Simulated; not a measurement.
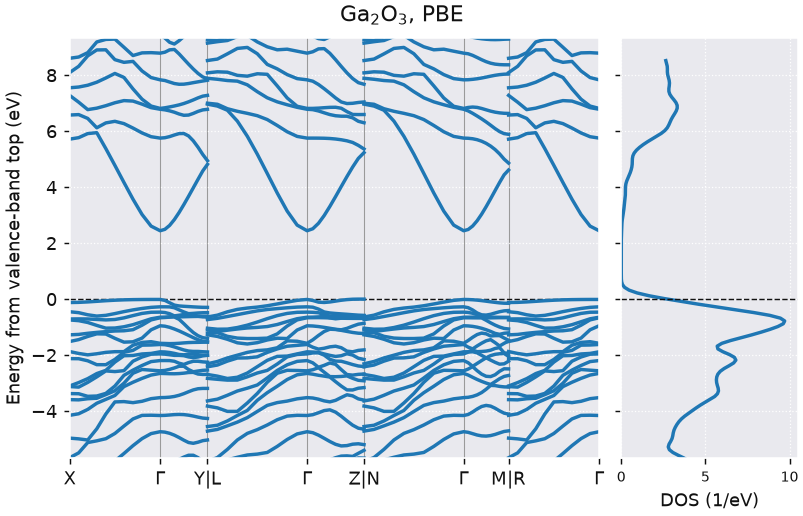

Band structure and density of states. Energies are counted from the top of the valence band. The DOS curve is built from the levels of the k mesh with Gaussians 0.55 eV wide, which also blur the band edges; ripples of that width can come from the mesh.

Structure: Ga2O3, space group C2/m (No. 12), 10 atoms in the primitive cell; a = 6.29 Å, b = 6.29 Å, c = 5.80 Å, α = 103.41°, β = 103.41°, γ = 27.93°.

PBE, built-in PAW, no spin polarisation, no spin-orbit coupling, 9×9×5 k mesh, 420 eV cutoff, Fermi-Dirac smearing of 0.05 eV.

> Metal, semiconductor or insulator, and what is the gap?

The bands leave a gap. The gap along this path is 2.44 eV, from the valence-band top at Z to the conduction-band bottom at Γ; the smallest direct gap, at Γ, is only slightly larger at 2.46 eV. At Γ the top valence band lies only 0.01 eV lower.

> Where is the tallest peak of the filled states in the window?

Within the window shown, the tallest peak of the filled states lies 0.8 eV under the valence-band top, at about 9.7 states per eV and cell.

LDA, GGA and most meta-GGA functionals understate gaps. The cell is at 10 GPa in this functional. In reduced coordinates of the cell that was run, X is (0, 0.5, 0), Y is (0, 0, −0.5), L is (0, 0.5, −0.5), Z is (−0.5, −0.5, 0.5), N is (−0.5, 0, 0.5), M is (−0.5, −0.5, 0) and R is (−0.5, 0, 0).

Time and hardware: the PBE band structure behind this (10 atoms in its input) took 22 s (wall time) on 4 threads of Arm Neoverse V1. Command: `dft run input.yaml --threads 4 --pin off --max-ram 11264MiB --backend cpu --events-out ev --progress --plain --runs-dir out`. The host was shared, and the program was a development build.
